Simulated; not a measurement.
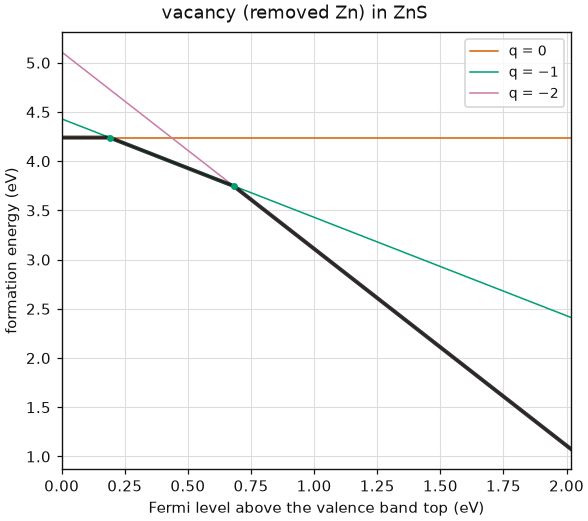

The plot gives the computed formation energy of each charge state against the Fermi level for vacancy (removed Zn) in ZnS. The thick line follows the lowest charge state; the axis spans the host's computed gap.

Cell as given: a = 3.848 Å, b = 3.848 Å, c = 3.848 Å, α = 60.00°, β = 60.00°, γ = 60.00°; 2 atoms.

How it was computed, with an electronic-structure code: charge states of a point defect in a periodic supercell, each relaxed, energies over the elements' standard states with the Fermi level at the host's valence band top, point-charge and potential alignment terms added, no band filling term, levels over that top; plane waves with PAW datasets; energies extrapolated to zero smearing. Level: PBE, allowed.

- host atoms in supercell: 32
- wave cutoff: 420 eV
- k mesh: 2×2×2
- occupations: Gaussian
- smearing width: 0.01 eV
- k shift: (0.5, 0.5, 0.5) (mesh steps)
- start displacement: 0.05 Å
- defect kind: vacancy
- removed element: Zn
- defect place: (0, 0, 0) (fraction of the host cell vector)
- host gap: 2.018 eV
- static dielectric xx yy zz: (9.37, 9.37, 9.37)

Question: At which Fermi levels does the stable charge change?

Answer: The stable charge changes at 0.19 eV (0/−1) and 0.68 eV (−1/−2) above the valence band top.

Question: Which charge is stable in p-type, intrinsic and n-type conditions?

Answer: Of the charges run, the lowest is 0 at the valence band top, −2 at mid-gap and −2 at the conduction band bottom, 2.02 eV higher.

Question: What is the formation energy at mid-gap?

Answer: With the Fermi level at mid-gap the formation energy is 3.1 eV against the elements' standard states.

Keep in mind: charged cell in a neutralising background; coarse k mesh; narrow smearing for a metal; potential alignment in doubt; random start near the defect, other minima possible; small supercell; starting moments lost.

Wall time of the runs: PBE single point (32 atoms), 16 s on 4 threads of Arm Neoverse V1; PBE relaxation (3 runs, 31 atoms), 6.5 to 9.6 min each on 4 threads of AMD EPYC (Zen 3). Launch command of the longest: `dft run input.yaml --threads 4 --pin off --max-ram 10240MiB --backend cpu --events-out ev --progress --plain --runs-dir out`. Each time covers all that its run computed. The machines were shared with other jobs. The program was a development build.
